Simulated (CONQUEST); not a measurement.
# Run report: BP, converge calculation (part 2 of 2)

Continued. System: BP (4 atoms in the cell). Method: Kohn-Sham DFT of a periodic cell, PBEsol, PseudoDojo NC PBEsol (CONQUEST 1.3); 1×1×1 k-mesh. The structure derives from an entry of the Crystallography Open Database. The run did not end well. It belongs to a series of runs on one base structure; here: l_range = 8. The settings are looser than a standard set-up, so the numbers are not reference values.

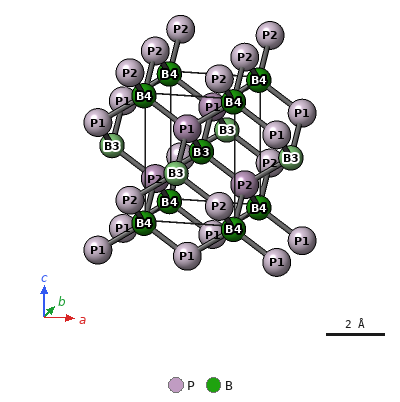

*The input geometry (ball-and-stick view of the cell of the calculation, seen slightly off an axis; neighbours outside the cell are drawn fainter; atoms are numbered from 1 in the order of the input).*

Log, continued
```
    lateDM: New residual:     0.445768E-02
    lateDM:  iteration:  21 Energy:        -7.392955 Ha Residual:     0.445768E-02
    lateDM: R2 is     0.681319E-01
    lateDM: Residual before electron gradient correction:     0.452705E+02
    lateDM: New residual:     0.445754E-02

    lateDM: reset since failed to reduce residual after  21 iterations with energy and residual:        -7.392966 Ha     0.445754E-02

    earlyDM: starting
    earlyDM: iteration:   1 Energy:        -7.392966 Ha Residual:     0.452705E+02
    earlyDM: dE        -0.000196 Ha linearity:         0.010267
    earlyDM: iteration:   2 Energy:        -7.393161 Ha Residual:     0.452284E+02
    earlyDM: transition to lateDM after   2 iterations
    lateDM:  iteration:   1 Energy:        -7.393161 Ha Residual:     0.444344E-02
    lateDM: R2 is     0.666220E-01
    lateDM: Residual before electron gradient correction:     0.450567E+02
    lateDM: New residual:     0.443252E-02
    lateDM:  iteration:   2 Energy:        -7.393975 Ha Residual:     0.443252E-02
    lateDM: R2 is     0.668283E-01
    lateDM: Residual before electron gradient correction:     0.453507E+02
    lateDM: New residual:     0.429372E-02
    lateDM:  iteration:   3 Energy:        -7.392658 Ha Residual:     0.429372E-02
    lateDM: R2 is     0.656216E-01
    lateDM: Residual before electron gradient correction:     0.452549E+02
    lateDM: New residual:     0.429063E-02
    lateDM:  iteration:   4 Energy:        -7.393091 Ha Residual:     0.429063E-02
    lateDM: R2 is     0.655527E-01
    lateDM: Residual before electron gradient correction:     0.454641E+02
    lateDM: New residual:     0.410120E-02
    lateDM:  iteration:   5 Energy:        -7.392312 Ha Residual:     0.410120E-02
    lateDM: R2 is     0.642456E-01
    lateDM: Residual before electron gradient correction:     0.455791E+02
    lateDM: New residual:     0.409491E-02
    lateDM:  iteration:   6 Energy:        -7.391780 Ha Residual:     0.409491E-02
    lateDM: R2 is     0.639435E-01
    lateDM: Residual before electron gradient correction:     0.458703E+02
    lateDM: New residual:     0.389724E-02
    lateDM:  iteration:   7 Energy:        -7.390972 Ha Residual:     0.389724E-02
    lateDM: R2 is     0.626770E-01
    lateDM: Residual before electron gradient correction:     0.460181E+02
    lateDM: New residual:     0.389082E-02
    lateDM:  iteration:   8 Energy:        -7.390285 Ha Residual:     0.389082E-02
    lateDM: R2 is     0.622949E-01
    lateDM: Residual before electron gradient correction:     0.459194E+02
    lateDM: New residual:     0.374807E-02
    lateDM:  iteration:   9 Energy:        -7.391187 Ha Residual:     0.374807E-02
    lateDM: R2 is     0.614310E-01
    lateDM: Residual before electron gradient correction:     0.461120E+02
    lateDM: New residual:     0.374159E-02
    lateDM:  iteration:  10 Energy:        -7.390304 Ha Residual:     0.374159E-02
    lateDM: R2 is     0.610644E-01
    lateDM: Residual before electron gradient correction:     0.459526E+02
    lateDM: New residual:     0.367272E-02
    lateDM:  iteration:  11 Energy:        -7.391075 Ha Residual:     0.367272E-02
    lateDM: R2 is     0.607423E-01
    lateDM: Residual before electron gradient correction:     0.461625E+02
    lateDM: New residual:     0.366702E-02

    lateDM: reset since failed to reduce residual after  11 iterations with energy and residual:        -7.390175 Ha     0.366702E-02

    earlyDM: starting
    earlyDM: iteration:   1 Energy:        -7.390175 Ha Residual:     0.461625E+02
    earlyDM: dE        -0.000165 Ha linearity:         0.010539
    earlyDM: iteration:   2 Energy:        -7.390339 Ha Residual:     0.461244E+02
    earlyDM: transition to lateDM after   2 iterations
    lateDM:  iteration:   1 Energy:        -7.390339 Ha Residual:     0.366334E-02
    lateDM: R2 is     0.605138E-01
    lateDM: Residual before electron gradient correction:     0.459510E+02
    lateDM: New residual:     0.366058E-02
    lateDM:  iteration:   2 Energy:        -7.391083 Ha Residual:     0.366058E-02
    lateDM: R2 is     0.605992E-01
    lateDM: Residual before electron gradient correction:     0.465077E+02
    lateDM: New residual:     0.363146E-02
    lateDM:  iteration:   3 Energy:        -7.388676 Ha Residual:     0.363146E-02
    lateDM: R2 is     0.603598E-01
    lateDM: Residual before electron gradient correction:     0.462305E+02
    lateDM: New residual:     0.362088E-02
    lateDM:  iteration:   4 Energy:        -7.389860 Ha Residual:     0.362088E-02
    lateDM: R2 is     0.603041E-01
    lateDM: Residual before electron gradient correction:     0.470768E+02
    lateDM: New residual:     0.359146E-02
    lateDM:  iteration:   5 Energy:        -7.386368 Ha Residual:     0.359146E-02
    lateDM: R2 is     0.600029E-01
    lateDM: Residual before electron gradient correction:     0.463833E+02
    lateDM: New residual:     0.356520E-02
    lateDM:  iteration:   6 Energy:        -7.389242 Ha Residual:     0.356520E-02
    lateDM: R2 is     0.602240E-01
    lateDM: Residual before electron gradient correction:     0.468451E+02
    lateDM: New residual:     0.355362E-02

    lateDM: reset since failed to reduce residual after   6 iterations with energy and residual:        -7.387400 Ha     0.355362E-02

    earlyDM: starting
    earlyDM: iteration:   1 Energy:        -7.387400 Ha Residual:     0.468451E+02
    earlyDM: dE        -0.000159 Ha linearity:         0.010422
    earlyDM: iteration:   2 Energy:        -7.387558 Ha Residual:     0.468076E+02
    earlyDM: transition to lateDM after   2 iterations
    lateDM:  iteration:   1 Energy:        -7.387558 Ha Residual:     0.355341E-02
    lateDM: R2 is     0.596337E-01
    lateDM: Residual before electron gradient correction:     0.468617E+02
    lateDM: New residual:     0.355221E-02
    lateDM:  iteration:   2 Energy:        -7.387331 Ha Residual:     0.355221E-02
    lateDM: R2 is     0.595860E-01
    lateDM: Residual before electron gradient correction:     0.467660E+02
    lateDM: New residual:     0.344992E-02
    lateDM:  iteration:   3 Energy:        -7.387773 Ha Residual:     0.344992E-02
    lateDM: R2 is     0.587369E-01
    lateDM: Residual before electron gradient correction:     0.467146E+02
    lateDM: New residual:     0.344948E-02
    lateDM:  iteration:   4 Energy:        -7.387982 Ha Residual:     0.344948E-02
    lateDM: R2 is     0.587413E-01
    lateDM: Residual before electron gradient correction:     0.464573E+02
    lateDM: New residual:     0.341006E-02
    lateDM:  iteration:   5 Energy:        -7.389184 Ha Residual:     0.341006E-02
    lateDM: R2 is     0.586612E-01
    lateDM: Residual before electron gradient correction:     0.468910E+02
    lateDM: New residual:     0.340372E-02
    lateDM:  iteration:   6 Energy:        -7.387418 Ha Residual:     0.340372E-02
    lateDM: R2 is     0.582090E-01
    lateDM: Residual before electron gradient correction:     0.465479E+02
    lateDM: New residual:     0.333437E-02
    lateDM:  iteration:   7 Energy:        -7.389111 Ha Residual:     0.333437E-02
    lateDM: R2 is     0.584868E-01
    lateDM: Residual before electron gradient correction:     0.475840E+02
    lateDM: New residual:     0.324181E-02
    lateDM:  iteration:   8 Energy:        -7.385579 Ha Residual:     0.324181E-02
    lateDM: R2 is     0.562937E-01
    lateDM: Residual before electron gradient correction:     0.481174E+02
    lateDM: New residual:     0.305722E-02
    lateDM:  iteration:   9 Energy:        -7.384371 Ha Residual:     0.305722E-02
    lateDM: R2 is     0.580510E-01
    lateDM: Residual before electron gradient correction:     0.499628E+02
    lateDM: New residual:     0.293451E-02
    lateDM:  iteration:  10 Energy:        -7.378878 Ha Residual:     0.293451E-02
    lateDM: R2 is     0.525983E-01
    lateDM: Residual before electron gradient correction:     0.494470E+02
    lateDM: New residual:     0.273929E-02
    lateDM:  iteration:  11 Energy:        -7.380634 Ha Residual:     0.273929E-02
    lateDM: R2 is     0.561495E-01
    lateDM: Residual before electron gradient correction:     0.497927E+02
    lateDM: New residual:     0.271000E-02
    lateDM:  iteration:  12 Energy:        -7.379706 Ha Residual:     0.271000E-02
    lateDM: R2 is     0.622656E-01
    lateDM: Residual before electron gradient correction:     0.501060E+02
    lateDM: New residual:     0.262826E-02
    lateDM:  iteration:  13 Energy:        -7.378694 Ha Residual:     0.262826E-02
    lateDM: R2 is     0.512633E-01
    lateDM: Residual before electron gradient correction:     0.501842E+02
    lateDM: New residual:     0.260500E-02
    lateDM:  iteration:  14 Energy:        -7.378573 Ha Residual:     0.260500E-02
    lateDM: R2 is     0.514409E-01
    lateDM: Residual before electron gradient correction:     0.502813E+02
    lateDM: New residual:     0.255785E-02
    lateDM:  iteration:  15 Energy:        -7.378363 Ha Residual:     0.255785E-02
    lateDM: R2 is     0.507937E-01
    lateDM: Residual before electron gradient correction:     0.505277E+02
    lateDM: New residual:     0.254630E-02
    lateDM:  iteration:  16 Energy:        -7.377661 Ha Residual:     0.254630E-02
    lateDM: R2 is     0.515500E-01
    lateDM: Residual before electron gradient correction:     0.505304E+02
    lateDM: New residual:     0.254467E-02

    lateDM: reset since failed to reduce residual after  16 iterations with energy and residual:        -7.377652 Ha     0.254467E-02

    earlyDM: starting
    earlyDM: iteration:   1 Energy:        -7.377652 Ha Residual:     0.505304E+02
    earlyDM: dE        -0.000113 Ha linearity:         0.010253
    earlyDM: iteration:   2 Energy:        -7.377764 Ha Residual:     0.504935E+02
    earlyDM: transition to lateDM after   2 iterations
    lateDM:  iteration:   1 Energy:        -7.377764 Ha Residual:     0.254183E-02
    lateDM: R2 is     0.504227E-01
    lateDM: Residual before electron gradient correction:     0.504921E+02
    lateDM: New residual:     0.254183E-02
    lateDM:  iteration:   2 Energy:        -7.377769 Ha Residual:     0.254183E-02
    lateDM: R2 is     0.504165E-01
    lateDM: Residual before electron gradient correction:     0.501097E+02
    lateDM: New residual:     0.240096E-02
    lateDM:  iteration:   3 Energy:        -7.378564 Ha Residual:     0.240096E-02
    lateDM: R2 is     0.497411E-01
    lateDM: Residual before electron gradient correction:     0.503079E+02
    lateDM: New residual:     0.238614E-02
    lateDM:  iteration:   4 Energy:        -7.378062 Ha Residual:     0.238614E-02
    lateDM: R2 is     0.487666E-01
    lateDM: Residual before electron gradient correction:     0.492880E+02
    lateDM: New residual:     0.217534E-02
    lateDM:  iteration:   5 Energy:        -7.379860 Ha Residual:     0.217534E-02
    lateDM: R2 is     0.470553E-01
    lateDM: Residual before electron gradient correction:     0.494225E+02
    lateDM: New residual:     0.217237E-02
    lateDM:  iteration:   6 Energy:        -7.379577 Ha Residual:     0.217237E-02
    lateDM: R2 is     0.465857E-01
    lateDM: Residual before electron gradient correction:     0.497035E+02
    lateDM: New residual:     0.213473E-02
    lateDM:  iteration:   7 Energy:        -7.378533 Ha Residual:     0.213473E-02
    lateDM: R2 is     0.467914E-01
    lateDM: Residual before electron gradient correction:     0.495778E+02
    lateDM: New residual:     0.209496E-02
    lateDM:  iteration:   8 Energy:        -7.378921 Ha Residual:     0.209496E-02
    lateDM: R2 is     0.457665E-01
    lateDM: Residual before electron gradient correction:     0.494925E+02
    lateDM: New residual:     0.209858E-02
    lateDM:  iteration:   9 Energy:        -7.379101 Ha Residual:     0.209858E-02
    lateDM: R2 is     0.458399E-01
    lateDM: Residual before electron gradient correction:     0.495598E+02
    lateDM: New residual:     0.209556E-02
    lateDM:  iteration:  10 Energy:        -7.378956 Ha Residual:     0.209556E-02
    lateDM: R2 is     0.457623E-01
    lateDM: Residual before electron gradient correction:     0.495606E+02
    lateDM: New residual:     0.208820E-02

    lateDM: reset since failed to reduce residual after  10 iterations with energy and residual:        -7.379064 Ha     0.208820E-02

    earlyDM: starting
    earlyDM: iteration:   1 Energy:        -7.379064 Ha Residual:     0.495606E+02
    earlyDM: dE        -0.000094 Ha linearity:         0.010398
    earlyDM: iteration:   2 Energy:        -7.379157 Ha Residual:     0.495204E+02
    earlyDM: transition to lateDM after   2 iterations
    lateDM:  iteration:   1 Energy:        -7.379157 Ha Residual:     0.208898E-02
    lateDM: R2 is     0.457218E-01
    lateDM: Residual before electron gradient correction:     0.497007E+02
    lateDM: New residual:     0.208733E-02
    lateDM:  iteration:   2 Energy:        -7.378741 Ha Residual:     0.208733E-02
    lateDM: R2 is     0.456416E-01
    lateDM: Residual before electron gradient correction:     0.496638E+02
    lateDM: New residual:     0.203985E-02
    lateDM:  iteration:   3 Energy:        -7.378836 Ha Residual:     0.203985E-02
    lateDM: R2 is     0.451798E-01
    lateDM: Residual before electron gradient correction:     0.498393E+02
```

File coords.dat
```
    6.0638487578     0.0000000000     0.0000000000
    0.0000000000     6.0638487578     0.0000000000
    0.0000000000     0.0000000000     8.5755771536
4
  0.4757410000   0.9805080000   0.7446140000 1 T T T
  0.9757410000   0.4805080000   0.2446140000 1 T T T
  0.4787310000   0.5263790000   0.4714570000 2 T T T
  0.9787310000   0.0263790000   0.9714570000 2 T T T
```

This output came from the following input.

The input
```
IO.Title BP
IO.Coordinates coords.dat
IO.FractionalAtomicCoords T
IO.Iprint 2
IO.Iprint_init 1
General.NumberOfSpecies 2
General.PseudopotentialType hamann
AtomMove.TypeOfRun static
AtomMove.FullStress T
Grid.GridCutoff 120
DM.SolutionMethod ordern
DM.L_range 8
DM.LVariations 60
minE.LTolerance 1e-6
minE.SCTolerance 1e-5
SC.MaxIters 30
IO.AtomChargeOutput T
%block ChemicalSpeciesLabel
1 30.970 P
2 10.810 B
%endblock
```

Run as:
```bash
OMP_NUM_THREADS=1 Conquest
```

What the run reported

```csv
quantity,value
outcome,stopped at the time limit
space group (tolerance 0.01 Å),Cm (8)
hardware,"1 thread of AMD EPYC (Zen 3), 189 GiB of memory available, shared host"
```

What went wrong

Settings chosen away from the usual ones: l_range = 8. The run was cut off by its time limit, so the output is incomplete. Notes on the run: InvS: truncation error reached after  14 iterations. Points of doubt noted for this run: small atomic basis.
